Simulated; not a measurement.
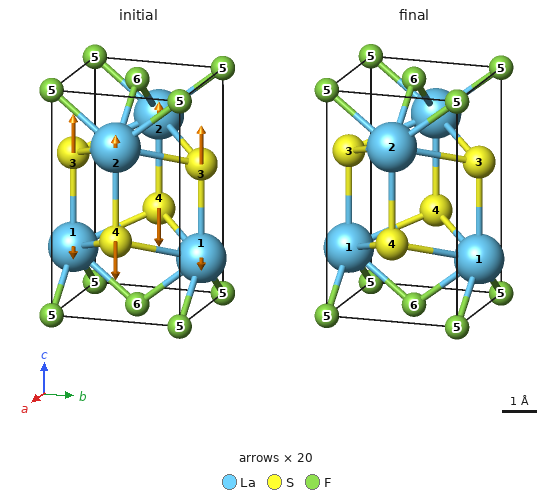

The structure of crystalline LaSF (set up in P4/nmm) before (left) and after (right) a relaxation, at one scale. The orange arrows give the displacements (the part carried along by the change of the cell is left out), magnified 20 times.

Style: ball-and-stick. Shown: the cell of the calculation, slightly off an axis.

Level of theory: DFT PBE+U, scalar-relativistic, plane waves, PAW. Set-up: plane-wave cutoff 420 eV; k-point mesh 6 × 6 × 4; occupations gaussian; smearing width 0.02 eV; U S 7.0 eV; no spin polarisation; cell and atoms relaxed; force threshold 0.005 eV/Å; at most 80 steps.

Summarise the run.

The largest moves relative to the cell, 0.060 Å, are those of S3 and S4. S4 goes along −c. By element the largest moves are S 0.060 Å, La 0.020 Å. F stays in place. The drawn cell changes as follows: a = b 4.053 → 4.122 Å (+1.7 %), c 6.993 → 7.011 Å (+0.3 %); the volume changes by +3.7 %. Near-neighbour distances that change, for instance: La1–S3 2.920 → 3.007 Å, La1–S4 2.989 → 3.026 Å, La1–F5 2.589 → 2.607 Å. The space group stays P4/nmm (No. 129). After 4 accepted moves (7 points after the start) the energy has fallen by 11.6 meV per atom. The largest force component goes from 0.36 to 0.0047 eV/Å. Pressure: 3.37 GPa at the start and 0.02 GPa at the end. The line search rejected the trial step at point 1 of the run, counted from 0. The SCF was repeated twice at an unchanged geometry on a basis and grid sized afresh for the cell, which shifted the energy by 1.1 meV per atom at most.

Time and hardware: the PBE+U cell relaxation behind this (6 atoms in its input) needed 11 s (wall time) on 8 threads of Arm Neoverse V2, with a peak memory of 0.73 GiB. The command was `dft run input.yaml --threads 8 --pin off --max-ram 14336MiB --backend cpu --events-out ev --progress --plain --runs-dir out`. The host was shared, and the program was a development build.
